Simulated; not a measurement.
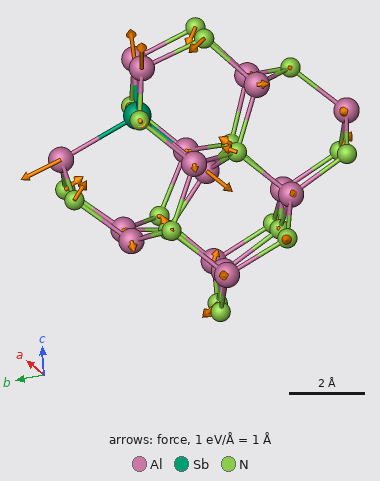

Starting geometry of a defect cell of composition Al24SbN23 (cell charge +1) with the computed forces as orange arrows. A ball-and-stick model of the atoms within 4.2 Å of the atom that moves most (axes of the cell of the calculation), seen from a free direction.

Case: Sb on a N site (b), charge +1, atoms relaxed at the host's cell.

All numbers below come from DFT PBE, scalar-relativistic, plane waves, PAW. Settings: plane-wave cutoff 420 eV; k-point mesh 2 × 2 × 2; occupations gaussian; smearing width 0.01 eV; mesh shifted by (0.5, 0.5, 0.5); collinear spin; atoms relaxed in a fixed cell; force threshold 0.025 eV/Å; at most 45 steps.

Question: Is this structure relaxed? If not, where do the atoms go?

Answer: It isn't relaxed: the largest force vector, on Al atoms, is 1.23 eV/Å. The final displacements follow the starting forces only in part (cosine between the two patterns 0.60). The largest move is that of an Al atom, 0.11 Å along [−1 −1 −1]. By element the largest moves are Al 0.11 Å, Sb 0.08 Å, N 0.04 Å. The cell stays as it was. Near-neighbour distances that change, for instance: Al–Sb 2.373 → 2.428 Å, Al–Sb 2.395 → 2.423 Å, Al–N 1.847 → 1.861 Å, Al–N 1.883 → 1.871 Å. Bond angles that change, for instance: Sb–Al–N 95.7° → 92.7°, Al–N–Al 93.6° → 91.0°, N–Al–N 117.6° → 115.0°. Over 6 geometry steps the energy falls by 0.212 eV per cell of the calculation. The largest force component goes from 1.1 to 0.0044 eV/Å.

Limits of the set-up: the periodic images lie only 8.0 Å apart, so the values are limited by the cell's size; the cell is charged, on a uniform background, and energies carry no finite-size correction.

Cost: a run of the PBE relaxation behind this (48 atoms in its input) took 2.1 min of wall time on 4 threads of Arm Neoverse V2, with a peak memory of 1.7 GiB. The command was `dft run input.yaml --threads 4 --pin off --max-ram 6144MiB --backend cpu --events-out ev --progress --plain --runs-dir out`. The machine was shared, so the time is rough. The program was a development build.
